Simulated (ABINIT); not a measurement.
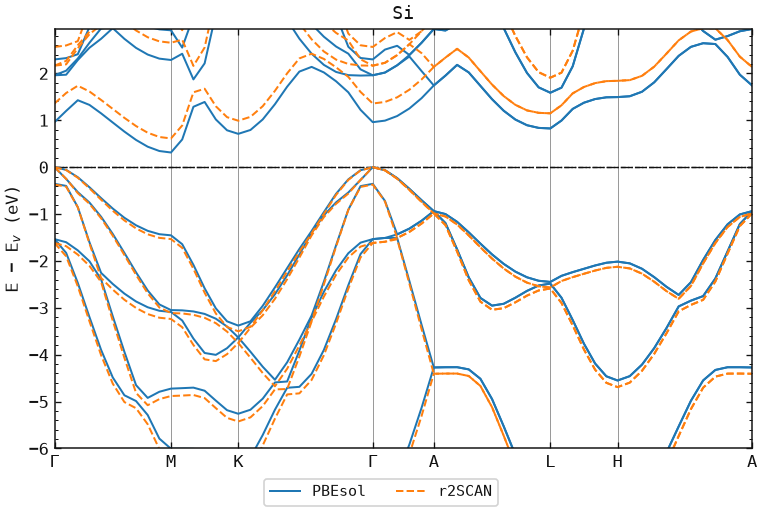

Band structures of hexagonal-diamond (lonsdaleite-type) Si, space group P6_3/mmc (No. 194), 4 atoms in the cell (a = 3.831 Å, c = 6.333 Å (hexagonal axes)), by two methods on the same cell. Each is counted from its own valence-band top.

What changes from one method to the other?

Answer. PBEsol gives a gap of 0.31 eV along the path and r2SCAN gives a gap of 0.61 eV along the path. Over the top 3 filled bands the two differ by 0.08 eV on average.

Settings. PBEsol: JTH PAW PBE v2.0, no spin polarisation, no spin-orbit coupling, 8×8×4 k mesh, 408 eV cutoff, Fermi-Dirac smearing of 0.05 eV (ABINIT 10.8.3 (patched build)). r2SCAN: JTH PAW PBE v2.0, no spin polarisation, no spin-orbit coupling, 8×8×4 k mesh, 490 eV cutoff, Fermi-Dirac smearing of 0.05 eV (ABINIT 10.8.3 (patched build)).

The PAW data sets were made with another functional. LDA, GGA and most meta-GGA functionals understate gaps. This isn't the form of Si at room conditions, which is diamond.

Wall times with 4 atoms in the input: PBEsol band structure, 64 s; r2SCAN band structure, 10 min. They ran on one thread of Intel Xeon Platinum 8488C (Sapphire Rapids). Launch command: `abinit run.abi > log 2>&1`. This isn't a like-for-like benchmark. The hosts were shared, so the times are rough.
